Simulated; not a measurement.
**Geometry relaxation, with input and output: Al5Cu2 (part 2 of 2)**

The same run, continued: Al5Cu2 (slab, 14 atoms in the cell); DFT PBE+D3(BJ), scalar-relativistic, plane waves, PAW, no spin polarisation; cutoff 420 eV, 7×7×1 k-mesh, Gaussian smearing of 0.1 eV. The structure derives from an entry of the Crystallography Open Database. The input holds or restrains some coordinates. It belongs to a series of runs on one base structure; here: clean slab, lower half held.

Geometry of the input (Å; fractional positions):
```
4.8104  0.0000  0.0000
-2.4052  4.2175  0.0000
0.0000  0.0000  25.4350
Al 0.4082  0.8164  0.3342
Al 0.0918  0.1836  0.3342
Al 0.7500  0.5000  0.3867
Cu 0.7500  0.0000  0.4171
Cu 0.2500  0.0000  0.4171
Al 0.2500  0.5000  0.4475
Al 0.9082  0.8164  0.5000
Al 0.5918  0.1836  0.5000
Al 0.2500  0.5000  0.5525
Cu 0.2500  0.0000  0.5829
Cu 0.7500  0.0000  0.5829
Al 0.7500  0.5000  0.6133
Al 0.4082  0.8164  0.6658
Al 0.0918  0.1836  0.6658
```

```
WARN: The input density's exchange-correlation potential varies sharply where the density is thin. Do not read a vacuum level from v_tot or v_xc, or from such a field of the output density. On a cell that repeats whose density bears no net charge and no dipole along the vacuum's axis use v_es (v_loc + v_h of the components); under efield.dipole_correction with no amplitude use v_es + v_field, which holds any external_charges[].barrier, or the levels of the report's work_function block, which leave it out; under a non-zero efield.amplitude the vacuum is tilted and has no level; on a cell that repeats and bears such a dipole with no correction it is tilted too, and efield.dipole_correction with no amplitude gives each side of its ramp a level where efield: is served; in a cell that repeats whose density bears a net charge (total_charge, or a fill off its count) it is curved and has none; of a slab under crystal.periodic whose density bears no net charge use v_es, which has a level on each side, short of where the two are joined; of another it falls or rises all the way out and has none; of a slab beside external_charges read slab_vacuum_level instead, which it has where they leave it neutral. The grid or the basis barely resolves most such structure, and the values can differ between equally converged runs; as a rule a tighter scf.convergence.dr2_threshold does not remove it. Where the density itself ripples (under the LDA too) a higher basis.ecutwfc lessens it. The files hold the spikes' plane waves up to the density's cutoff. Files: v_tot and the like, and their columns of v_z.tsv (output.write_potential); v_xc and the like, and their columns of v_comp_z.tsv (output.write_potential_components); where files of the output density stand in their place, no point of their own thin density is over the threshold below, and this is of outcome.potential() and, of a run that writes arrays (npy), the arrays of these names. Measured: with its Gaussian average of σ = 0.25 Å subtracted twice, the exchange-correlation potential is over 0.1 eV at 12 of the grid points where the equally averaged density (valence and model cores) is under 1e-3 e/Å³, and 0.121 eV at the most among them, at an averaged density of 8.5e-8 e/Å³. See output.write_potential in the manual, Limitations
SCF converged after 7 iterations
Free energy (F): -31879.462612 eV
Harris-Foulkes:  -31879.462612 eV  (|F-HF|=1.35e-8)
Internal energy: -31879.430238 eV  (E = F + TS)
E sigma→0 (E₀):  -31879.446425 eV
Entropy (-TS):   -0.032374 eV (-2.312 meV/atom)
Fermi energy:    1.633914 eV
Dipole field:    D = 0.001179 V/Å  (p = 0.003363 e·Å, saw-weighted, corrected)
Work function:   Φ+ = 4.3340 eV   Φ− = 4.3640 eV
Levels:          The Fermi level and band energies are counted from a zero that moves with the ramp; work functions are not
--- Per-component energies (eV) ---
  E_band       = -2765.246864
  E_kinetic    = 1421.642217
  E_local      = -118843.290379  (includes V_loc(G=0)·N_el)
  E_nonlocal   = 1639.003581
  E_hartree    = 57787.842039
  E_xc         = -755.403134
  E_vxc        = -751.731555  (∫ρ·V_xc dr)
  E_paw        = -11304.084251  (= ΣΔE_a)
  E_vpaw       = -1806.515966  (= ΣTr[D̂ρ^β])
  E_aug_tail   = 0.001155  (compensation charges beyond the density's cutoff)
  E_efield     = 0.000002  (sawtooth field / dipole correction)
  E_vefield    = -0.001620  (∫n·V_field dr)
  E_ewald      = 38179.287820
  E_disp       = -4.429289  (pairwise vdW)
  E_smearing   = -0.032374  (= −TS)
  E_closure    = -0.000000  (closes the sum)
  Σ components = -31879.462612   (vs F -31879.462612, Δ=0.00e0)
--- Forces (eV/Å), atoms counted from 1 ---
  atom   1  Al    -0.00000000     0.18604472    -0.19685645
  atom   2  Al    -0.00000000    -0.18604472    -0.19685645
  atom   3  Al    -0.00000000     0.00000000    -0.18234487
  atom   4  Cu     0.00000000     0.00000000     0.26937075
  atom   5  Cu     0.00000000     0.00000000     0.26937075
  atom   6  Al     0.00000000     0.00000000     0.04106785
  atom   7  Al     0.00000000    -0.00141768    -0.00145454
  atom   8  Al    -0.00000000     0.00141768    -0.00145454
  atom   9  Al    -0.00000000     0.00000000    -0.00899726
  atom  10  Cu    -0.00000000    -0.00000000     0.00127672
  atom  11  Cu     0.00000000     0.00000000     0.00127672
  atom  12  Al     0.00000000     0.00000000     0.00511812
  atom  13  Al     0.00000000    -0.00969060     0.00023060
  atom  14  Al    -0.00000000     0.00969060     0.00023060
  max |Σ_I F_I| component: 2.20e-5 eV/Å
--- Band table (eV; the first three rows and the last of 16) ---
  k-point 0: bands = ["-112.3272", "-112.3166", "-112.2500", "-112.2394", "-69.7116", "-69.6984", "-69.6966", "-69.6881", "-69.6778", "-69.6399", "-69.6171", "-69.6147", "-69.6127", "-69.6044", "-69.5922", "-69.5143", "-9.2133", "-8.3010", "-6.7138", "-5.0110", "-3.9845", "-3.9204", "-3.7637", "-3.7462", "-3.6740", "-3.6240", "-3.4706", "-3.0493", "-2.8547", "-2.7925", "-2.7165", "-2.6013", "-2.4543", "-2.4034", "-2.2378", "-2.1204", "-1.7754", "-1.7667", "-1.6885", "-1.6872", "-1.6176", "-1.2034", "-1.0529", "-1.0513", "-0.4421", "-0.4212", "-0.3751", "-0.2479", "0.1753", "0.5433", "0.6963", "0.8672", "0.9983", "1.1500", "1.2196", "2.1432", "2.2105", "2.4165", "2.6613", "2.8388", "3.2691", "3.7238", "3.7713", "3.8251", "4.0604", "4.3239", "4.6060"]
  k-point 1: bands = ["-112.3272", "-112.3166", "-112.2500", "-112.2394", "-69.7116", "-69.6984", "-69.6966", "-69.6881", "-69.6778", "-69.6399", "-69.6171", "-69.6147", "-69.6127", "-69.6044", "-69.5922", "-69.5143", "-9.0415", "-8.1289", "-6.5608", "-4.8732", "-4.1305", "-3.8757", "-3.8280", "-3.7518", "-3.7220", "-3.6850", "-3.4845", "-3.1929", "-3.0209", "-2.9891", "-2.6239", "-2.5682", "-2.5053", "-2.4512", "-2.3903", "-2.3695", "-2.2512", "-1.7769", "-1.7666", "-1.6890", "-1.6884", "-1.5857", "-1.5401", "-1.3804", "-0.7931", "-0.6880", "-0.2595", "-0.2420", "-0.1101", "0.2227", "1.0609", "1.0834", "1.3316", "1.3984", "1.6126", "2.2299", "2.6855", "2.9097", "2.9238", "3.3818", "3.4615", "3.5744", "3.7448", "3.9434", "4.5042", "4.8872", "5.0405"]
  k-point 2: bands = ["-112.3272", "-112.3166", "-112.2500", "-112.2394", "-69.7116", "-69.6984", "-69.6966", "-69.6881", "-69.6778", "-69.6399", "-69.6171", "-69.6147", "-69.6127", "-69.6044", "-69.5922", "-69.5143", "-8.5304", "-7.6184", "-6.1097", "-5.2089", "-4.5237", "-4.4132", "-3.8149", "-3.7139", "-3.6842", "-3.6223", "-3.5705", "-3.5043", "-3.4222", "-3.2766", "-2.8841", "-2.7619", "-2.5914", "-2.5571", "-2.4912", "-2.4380", "-2.4286", "-2.3716", "-2.2040", "-1.7803", "-1.7665", "-1.6925", "-1.6883", "-1.4401", "-1.3345", "-1.1604", "-0.5812", "-0.3329", "-0.1208", "-0.0666", "0.3937", "1.0298", "1.4746", "1.7210", "2.3401", "2.5321", "2.9422", "3.5547", "3.7943", "4.0989", "4.1916", "4.4509", "4.6742", "5.0085", "5.1388", "5.3375", "5.4331"]
  k-point 15: bands = ["-112.3231", "-112.3207", "-112.2459", "-112.2435", "-69.7034", "-69.7008", "-69.6841", "-69.6818", "-69.6596", "-69.6353", "-69.6260", "-69.6223", "-69.6107", "-69.6084", "-69.5796", "-69.5564", "-7.9882", "-7.0776", "-5.7443", "-5.6408", "-4.9011", "-4.7459", "-4.0938", "-4.0217", "-3.9590", "-3.4524", "-3.3490", "-3.0539", "-3.0215", "-2.9457", "-2.8603", "-2.8309", "-2.7558", "-2.6789", "-2.6431", "-2.6307", "-2.6162", "-2.5017", "-2.4671", "-2.3765", "-2.2468", "-2.1478", "-2.0432", "-1.7649", "-1.7092", "-1.0817", "-0.6487", "-0.5900", "-0.0312", "0.2974", "0.6693", "1.1821", "1.3174", "1.7244", "2.1085", "2.4906", "2.7469", "3.2766", "3.6481", "4.1710", "4.2998", "5.0514", "5.4685", "5.7190", "5.7630", "6.3082", "6.3774"]
--- Relaxed structure (4 steps of the walk, 4 accepted, 0 SCFs on fresh bases) ---
  F+E_penalty+E_count = -31879.46261169 eV   max|allowed force component| = 9.691e-3 eV/Å
  atoms:
    - { symbol: Al, position: [0.40820484515, 0.8164096903, 0.3341856593] }
    - { symbol: Al, position: [0.09179515485, 0.1835903097, 0.3341856593] }
    - { symbol: Al, position: [0.7499999999999999, 0.5, 0.3866509235000001] }
    - { symbol: Cu, position: [0.75, 0.0, 0.41709282960000005] }
    - { symbol: Cu, position: [0.25, 0.0, 0.41709282960000005] }
    - { symbol: Al, position: [0.25, 0.5, 0.4475347358000001] }
    - { symbol: Al, position: [0.9081446926330561, 0.8162893852661119, 0.5004899847049152] }
    - { symbol: Al, position: [0.591855307366944, 0.18371061473388803, 0.5004899847049152] }
    - { symbol: Al, position: [0.25, 0.5, 0.554799303629741] }
    - { symbol: Cu, position: [0.25, 4.5665401526389746e-35, 0.5831136888979811] }
    - { symbol: Cu, position: [0.75, 2.2832700763194873e-35, 0.5831136888979811] }
    - { symbol: Al, position: [0.7499999999999999, 0.5, 0.6191103556114393] }
    - { symbol: Al, position: [0.4128850665023056, 0.8257701330046112, 0.6689905698610028] }
    - { symbol: Al, position: [0.08711493349769442, 0.17422986699538884, 0.6689905698610028] }
```

## Trajectory as extended XYZ (Å, eV, eV/Å), 4 frames, from step=1 to step=4
```
14
Lattice="4.8104 0.0000 0.0000 -2.4052 4.2175 0.0000 0.0000 0.0000 25.4350" Properties=species:S:1:pos:R:3:forces:R:3 step=1 energy=-31879.42615
Al    0.0000    3.4432    8.5000    0.0000   0.1766  -0.1882
Al    0.0000    0.7743    8.5000    0.0000  -0.1766  -0.1882
Al    2.4052    2.1087    9.8345    0.0000   0.0000  -0.1787
Cu    3.6078    0.0000   10.6087    0.0000   0.0000   0.2267
Cu    1.2026    0.0000   10.6087    0.0000   0.0000   0.2267
Al    0.0000    2.1087   11.3830    0.0000   0.0000  -0.1038
Al    2.4052    3.4432   12.7175    0.0000  -0.0043   0.0000
Al    2.4052    0.7743   12.7175    0.0000   0.0043   0.0000
Al    0.0000    2.1087   14.0519    0.0000   0.0000   0.1038
Cu    1.2026    0.0000   14.8262    0.0000   0.0000  -0.2267
Cu    3.6078    0.0000   14.8262    0.0000   0.0000  -0.2267
Al    2.4052    2.1087   15.6005    0.0000   0.0000   0.1787
Al    0.0000    3.4432   16.9350    0.0000   0.1766   0.1882
Al    0.0000    0.7743   16.9350    0.0000  -0.1766   0.1882
14
Lattice="4.8104 0.0000 0.0000 -2.4052 4.2175 0.0000 0.0000 0.0000 25.4350" Properties=species:S:1:pos:R:3:forces:R:3 step=2 energy=-31879.45132
Al    0.0000    3.4432    8.5000    0.0000   0.1868  -0.1911
Al    0.0000    0.7743    8.5000    0.0000  -0.1868  -0.1911
Al    2.4052    2.1087    9.8345    0.0000   0.0000  -0.1790
Cu    3.6078    0.0000   10.6087    0.0000   0.0000   0.2540
Cu    1.2026    0.0000   10.6087    0.0000   0.0000   0.2540
Al    0.0000    2.1087   11.3830    0.0000   0.0000  -0.0256
Al    2.4052    3.4457   12.7258    0.0000  -0.0098   0.0238
Al    2.4052    0.7718   12.7258    0.0000   0.0098   0.0238
Al    0.0000    2.1087   14.0809    0.0000   0.0000   0.0583
Cu    1.2026    0.0000   14.8421    0.0000   0.0000  -0.1760
Cu    3.6078    0.0000   14.8421    0.0000   0.0000  -0.1760
Al    2.4052    2.1087   15.6590    0.0000   0.0000   0.1251
Al    0.0000    3.4729   16.9869    0.0000   0.0048   0.1001
Al    0.0000    0.7446   16.9869    0.0000  -0.0048   0.1001
14
Lattice="4.8104 0.0000 0.0000 -2.4052 4.2175 0.0000 0.0000 0.0000 25.4350" Properties=species:S:1:pos:R:3:forces:R:3 step=3 energy=-31879.46205
Al    0.0000    3.4432    8.5000    0.0000   0.1885  -0.1950
Al    0.0000    0.7743    8.5000    0.0000  -0.1885  -0.1950
Al    2.4052    2.1087    9.8345    0.0000   0.0000  -0.1821
Cu    3.6078    0.0000   10.6087    0.0000   0.0000   0.2725
Cu    1.2026    0.0000   10.6087    0.0000   0.0000   0.2725
Al    0.0000    2.1087   11.3830    0.0000   0.0000   0.0335
Al    2.4052    3.4439   12.7309    0.0000  -0.0033   0.0080
Al    2.4052    0.7736   12.7309    0.0000   0.0033   0.0080
Al    0.0000    2.1087   14.1076    0.0000   0.0000   0.0090
Cu    1.2026    0.0000   14.8371    0.0000   0.0000  -0.0137
Cu    3.6078    0.0000   14.8371    0.0000   0.0000  -0.0137
Al    2.4052    2.1087   15.7305    0.0000   0.0000   0.0336
Al    0.0000    3.4825   17.0249    0.0000  -0.0048  -0.0188
Al    0.0000    0.7350   17.0249    0.0000   0.0048  -0.0188
14
Lattice="4.8104 0.0000 0.0000 -2.4052 4.2175 0.0000 0.0000 0.0000 25.4350" Properties=species:S:1:pos:R:3:forces:R:3 step=4 energy=-31879.46261
Al    0.0000    3.4432    8.5000    0.0000   0.1860  -0.1969
Al    0.0000    0.7743    8.5000    0.0000  -0.1860  -0.1969
Al    2.4052    2.1087    9.8345    0.0000   0.0000  -0.1823
Cu    3.6078    0.0000   10.6087    0.0000   0.0000   0.2694
Cu    1.2026    0.0000   10.6087    0.0000   0.0000   0.2694
Al    0.0000    2.1087   11.3830    0.0000   0.0000   0.0411
Al    2.4052    3.4427   12.7299    0.0000  -0.0014  -0.0015
Al    2.4052    0.7748   12.7299    0.0000   0.0014  -0.0015
Al    0.0000    2.1087   14.1113    0.0000   0.0000  -0.0090
Cu    1.2026    0.0000   14.8315    0.0000   0.0000   0.0013
Cu    3.6078    0.0000   14.8315    0.0000   0.0000   0.0013
Al    2.4052    2.1087   15.7470    0.0000   0.0000   0.0051
Al    0.0000    3.4827   17.0158    0.0000  -0.0097   0.0002
Al    0.0000    0.7348   17.0158    0.0000   0.0097   0.0002
```

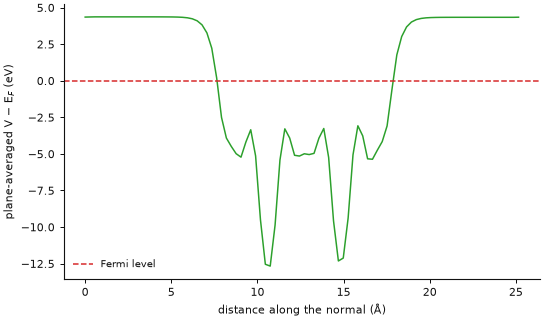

**Figure 1.** Plane average of the electrostatic potential energy of an electron across the cell, from the Fermi level. The vacuum level lies 4.33 eV above the Fermi level on the upper side and 4.36 eV on the lower.

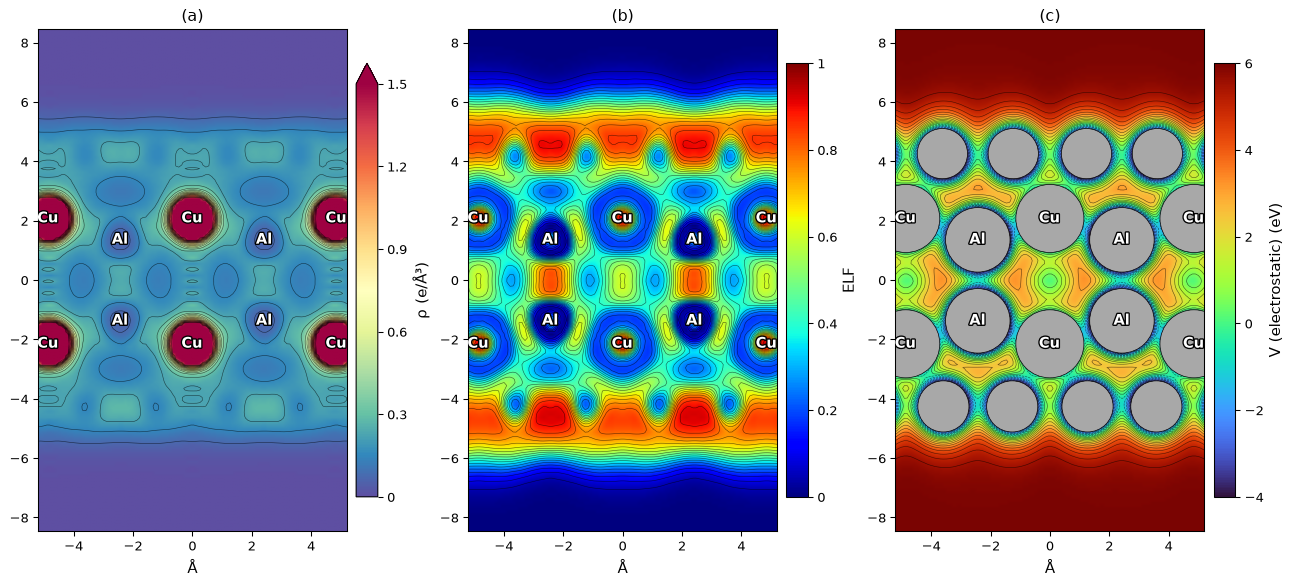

**Figure 2.** (a) valence pseudo-density; (b) ELF; (c) electrostatic potential energy of an electron on the (100) plane of the calculation cell, a cut from vacuum to vacuum. Grey discs, where drawn, cover atomic cores. Al–Cu (2.55 Å): the density is about 0.29 e/Å³ at the midpoint; the ELF peaks at about 0.65 between the atoms. Al–Al (2.73 Å): ρ at the midpoint is about 0.24 e/Å³; the ELF peaks at about 0.85 between the atoms, which marks localised, shared-pair bonding. The density dies away to nearly zero in the vacuum. The strong features right at Cu lie inside the PAW spheres (semicore, d or f shells) and say nothing about bonding. The plotted fields are those of the smooth pseudo-waves, so they aren't physical inside the PAW spheres.

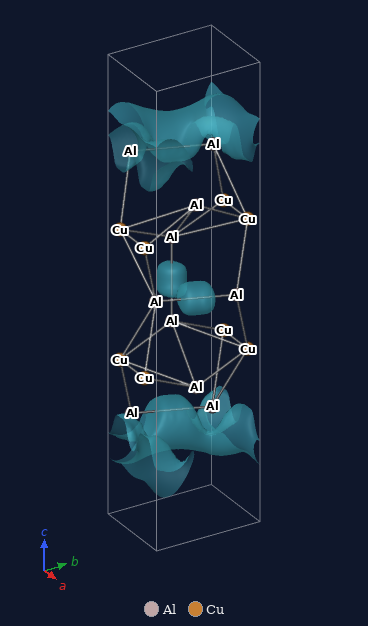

**Figure 3.** Isosurface of the electron localisation function at 0.7 (cyan), seen slightly off an axis. Only the valence region is drawn (cores and ρ < 0.01 e/Å³ removed). Sticks mark near contacts. Values along some short contacts: Cu–Cu (2.41 Å): the ELF is about 0.25 at the midpoint (no localised pair between them). Al–Cu (2.53 Å): the ELF peaks at about 0.65 between the atoms.

## Summary

```tsv
quantity	value
outcome	converged under the restraints of the input
electrons treated	106
free energy	−31879.4626 eV
work function, top face	4.33 eV
work function, bottom face	4.36 eV
Fermi energy	1.634 eV
gap on the k-point mesh	none (metallic)
final volume	516.02 Å³
work function (upper face)	4.33 eV
largest force (length of the vector) at the end, held atoms and coordinates included	0.271 eV/Å
wall time	2 min (CPU time 3.8 min)
peak memory	1.1 GiB
```

The program warns: the exchange-correlation potential is rough where the density is thin.
